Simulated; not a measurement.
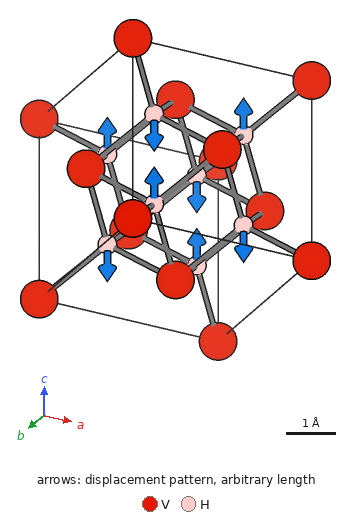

Phonons of crystalline VH2 at 1.02 times its rest volume, space group Fm-3m (No. 225), at the zone centre. The optical levels lie at 1168 (×3), 1351 (×3) cm⁻¹. One mode is drawn. The blue arrows give the relative displacements of the atoms. Style: ball-and-stick. Shown: the conventional cell (4 times the calculation's cell), from a free direction. Lengths and directions refer to the drawn axes.

Theory: DFT PBEsol, scalar-relativistic, plane waves, PAW. (plane-wave cutoff 420 eV; k-point mesh 18 × 18 × 18; occupations fermi dirac; smearing width 0.15 eV; no spin polarisation)

The frequencies depend somewhat on the k-mesh and the smearing.

To which level does it belong?

The level at 1351 cm⁻¹. This is the T₂g mode (triply degenerate; one member of the set is drawn), the highest optical level, Raman-active by symmetry. The V atoms stay at rest; atoms of one kind move against one another, with no net shift of their sublattice.

Time and hardware: the PBEsol phonon run behind this took 31 s of wall time on one thread of Arm Neoverse V1, with a peak memory of 0.61 GiB. Launch command: `dft run input.yaml --threads 1 --pin off --max-ram 3072MiB --backend cpu --events-out ev --progress --plain --runs-dir out`. The host was shared, and the program was a development build.
